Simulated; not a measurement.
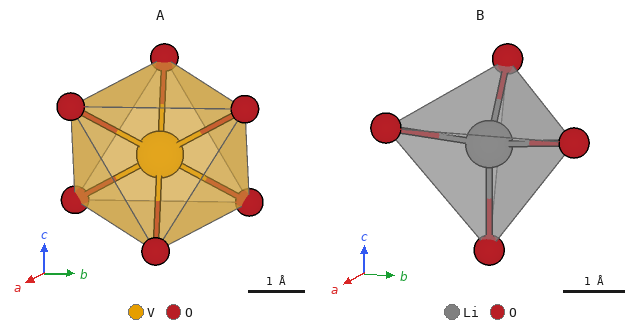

Coordination polyhedra in Li2VO2 (P-3m1). Shape measures S are computed against regular polyhedra or, for capped shapes, the nearer of the equal-edge and equal-bond forms. Source: coordinates from a relaxation at fixed volume with the program, DFT r2SCAN, scalar-relativistic, plane waves, PAW.

> Name each polyhedron.

A. VO6: an essentially ideal octahedron (coordination number 6, S = 0.07; next best trigonal prism, S = 16.5); mean bond 2.18 Å.
B. LiO4: an essentially ideal tetrahedron (coordination number 4, S = 0.01; next best see-saw, S = 9.7); mean bond 1.93 Å.

Timing: the r2SCAN fixed-volume relaxation behind this (5 atoms in its input) took 65 s of wall time on one thread (processor not recorded). The program was a development build.
